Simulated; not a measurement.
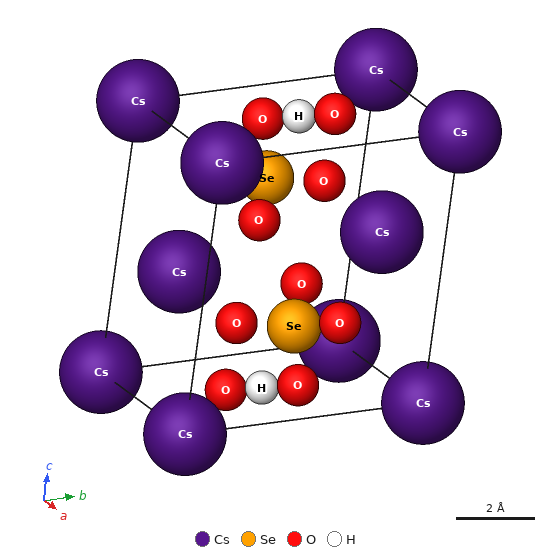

An orthographic spheres-only view of the structure, slightly off an axis. The wireframe shows the simulation cell.

```yaml
crystal:
  lattice:
    - [5.47384, 3.20808, 0.00000]
    - [5.47384, -3.20808, 0.00000]
    - [3.24297, 0.00000, -7.84860]
  atoms:
    - { symbol: Cs, position: [0.00000, 0.00000, 0.00000] }
    - { symbol: Cs, position: [0.19761, 0.19761, 0.39275] }
    - { symbol: Cs, position: [0.80239, 0.80239, 0.60725] }
    - { symbol: Se, position: [0.42686, 0.42686, 0.76527] }
    - { symbol: Se, position: [0.57314, 0.57314, 0.23473] }
    - { symbol: O, position: [0.69780, 0.27512, 0.30896] }
    - { symbol: O, position: [0.72488, 0.30220, 0.69104] }
    - { symbol: O, position: [0.30220, 0.72488, 0.69104] }
    - { symbol: O, position: [0.27512, 0.69780, 0.30896] }
    - { symbol: O, position: [0.39050, 0.39050, 0.97890] }
    - { symbol: O, position: [0.60950, 0.60950, 0.02110] }
    - { symbol: O, position: [0.28748, 0.28748, 0.73740] }
    - { symbol: O, position: [0.71252, 0.71252, 0.26260] }
    - { symbol: H, position: [0.50000, 0.50000, 0.00000] }
```

Theory: DFT, PAW plane waves, PBE. Numerical settings: wavefunction cutoff 420 eV, a 5×5×4 k-point grid, Fermi-Dirac smearing of 0.1 eV, no spin polarisation.

List the Bader charges.

Cs +0.90 e; H +0.59 e; Se +2.83 e; O -1.12 e.

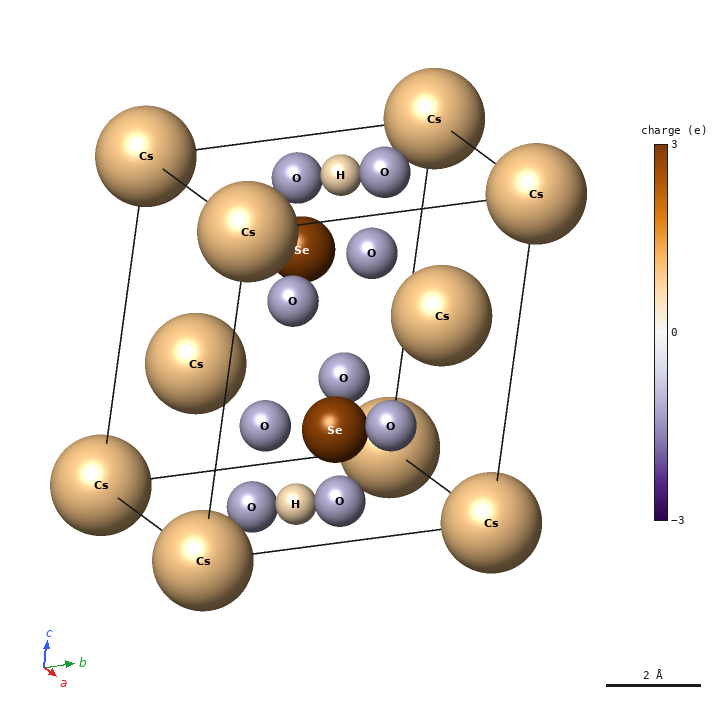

The atoms coloured by those charges.

The picture shows a structure as deposited in the Crystallography Open Database, scaled to 101.6 % of the listed volume; the geometry isn't optimised. A calculation with the program used it as input.

At this level of theory the cell isn't at rest (force components up to 1.0 eV/Å), so its distances can differ from those at equilibrium, the more so the softer the solid.

The run behind this (14 atoms in its input) took 3.2 min of wall time on one thread (processor not recorded). The program was a development build.
